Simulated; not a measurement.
**HgSe: density, localisation and related maps**

Input file:

```
crystal:
  lattice:
    - [0.0, 3.06708573464, 3.06708573464]
    - [3.06708573464, 0.0, 3.06708573464]
    - [3.06708573464, 3.06708573464, 0.0]
  atoms:
    - { symbol: Hg, position: [0.0, 0.0, 0.0] }
    - { symbol: Se, position: [0.75, 0.75, 0.75] }
kpoints:
  mp_grid: { grid: [14, 14, 14] }
scf:
  occupations: { method: fermi_dirac, width: 0.1 }
hamiltonian:
  xc: pbesol
  pseudopotentials: { kind: paw }
relax:
  f_tol: 0.002
  max_steps: 80
  cell: { p_target: 4 }
output:
  forces: true
  stress: true
  write_density: true
  write_potential: true
  elf: true
  volumetric_format: npy
```

Launched as:

```sh
dft run input.yaml --threads 1 --pin off --max-ram 3072MiB --backend cpu --events-out ev --progress --plain --runs-dir out
```

Below, planes, directions and counts refer to the conventional cell (a = 6.00 Å, b = 6.00 Å, c = 6.00 Å, α = 90.00°, β = 90.00°, γ = 90.00°).

The fields are those of the run's last geometry, not of the input's.

Space group F-43m; computed pressure about 4 GPa in this cell.

The calculation used DFT, PBEsol, PAW with the program's default frozen-core files, scalar-relativistic; relaxation of cell and atoms.

Core electrons are frozen (PAW), and the valence fields are smoothed inside the atomic spheres.

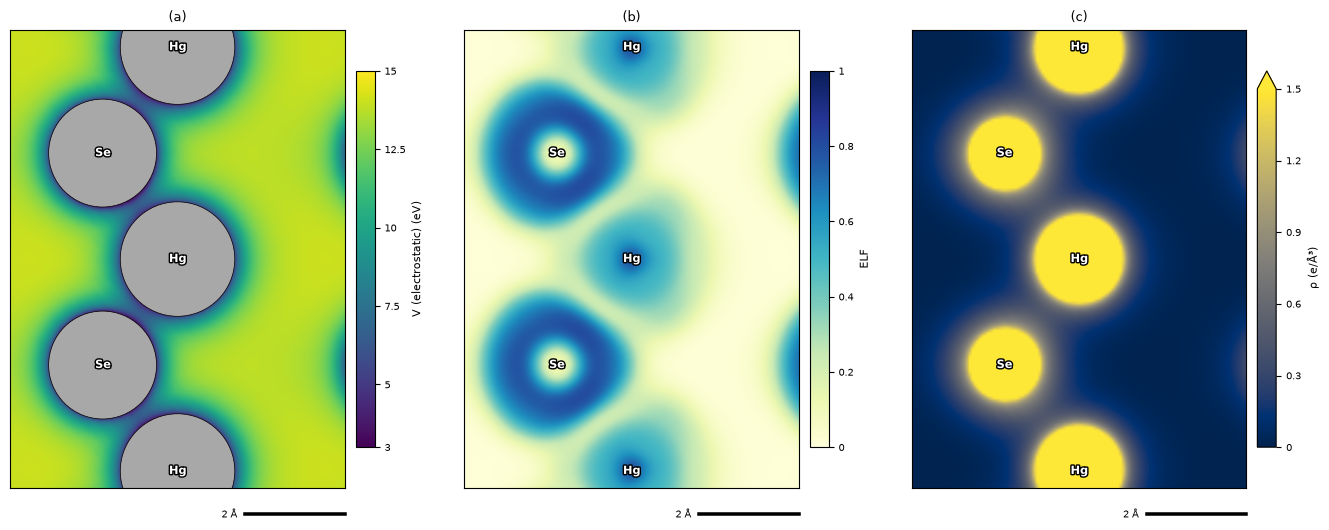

Figure 1. (a) electrostatic potential (local pseudopotential plus Hartree) felt by an electron; (b) electron localisation function; (c) valence pseudo-density on the (011) plane of the conventional cell. Grey discs cover the atomic cores in the potential map.

> Describe what can be read from this map.

The plane passes through Hg and Se nuclei.
Hg–Se (2.60 Å): ρ at the midpoint is about 0.46 e/Å³; the ELF is about 0.35 at the midpoint and 0.25 at its lowest between the atoms.
Between the atoms the lowest density in this plane is 0.01 e/Å³.
The features right at Hg lie inside the PAW spheres, where the map follows smoothed inner orbitals and isn't to be read closely.
Outside the cores the potential energy rises away from the atoms and is highest about 2.6 Å from the nearest atoms; its zero is arbitrary.

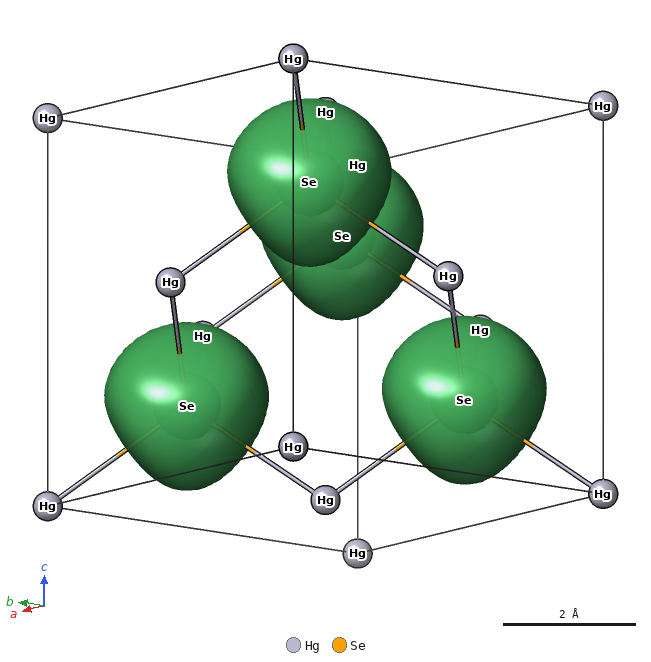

Figure 2. Isosurface of the electron localisation function at 0.6 (green), seen at an oblique angle. Core shells and regions of very low density are left out. Sticks mark near contacts.

> Where are the electrons localised?

The surface consists of four regions wrapped around Se (the valence shell of each), counted in one cell of 8 atoms. Any copies at cell faces, edges or corners count once.

> Does the calculation make it a metal, or give it a gap?

It is gapless in this calculation (a metal or semimetal).

Time and hardware: the PBEsol relaxation behind this (2 atoms in its input) needed 66 s (wall time) on one thread of Intel Xeon Platinum 8488C (Sapphire Rapids), with a peak memory of 0.51 GiB. The host was shared with other jobs. The program was a development build.
